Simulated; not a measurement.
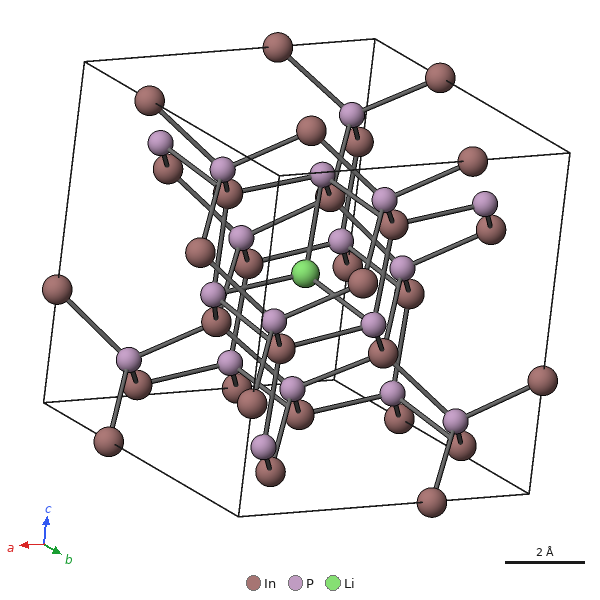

This ball-and-stick model is shown from a general direction. Lines trace the edges of the supercell. The host is InP, in a cell of 36 sites, and the cell is neutral.

Identify the point defect.

An interstitial lithium atom. It is bonded to three P in a trigonal pyramidal arrangement at about 2.6 Å.

Level of theory and settings: DFT PBE, scalar-relativistic, plane waves, PAW, a 420 eV plane-wave basis, k-grid 2×2×2, Gaussian smearing of 0.01 eV, collinear spins.

Is there a net spin in the supercell?

No net moment in this solution.

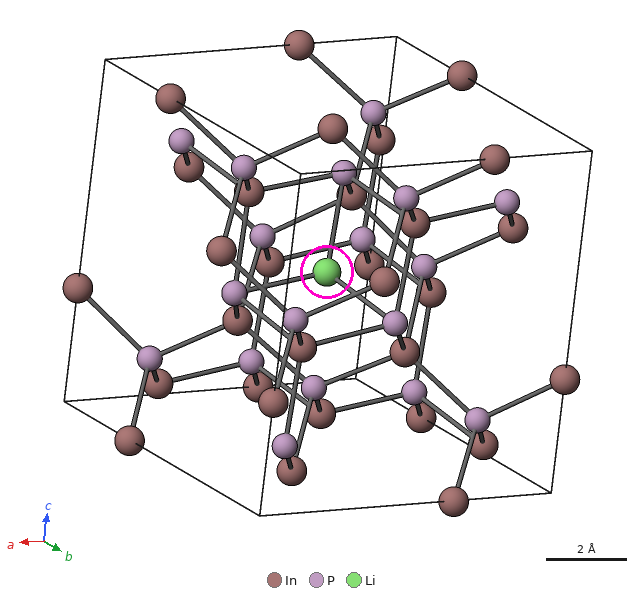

The same cell with a ring at the defect's site.

The atoms were relaxed in the host's cell with DFT PBE, scalar-relativistic, plane waves, PAW.

Timing: the PBE relaxation behind this (37 atoms in its input) took 9.1 min of wall time on 4 threads of Arm Neoverse V1, with a peak memory of 3.9 GiB. The machine was shared, so the time is rough. The program was a development build.
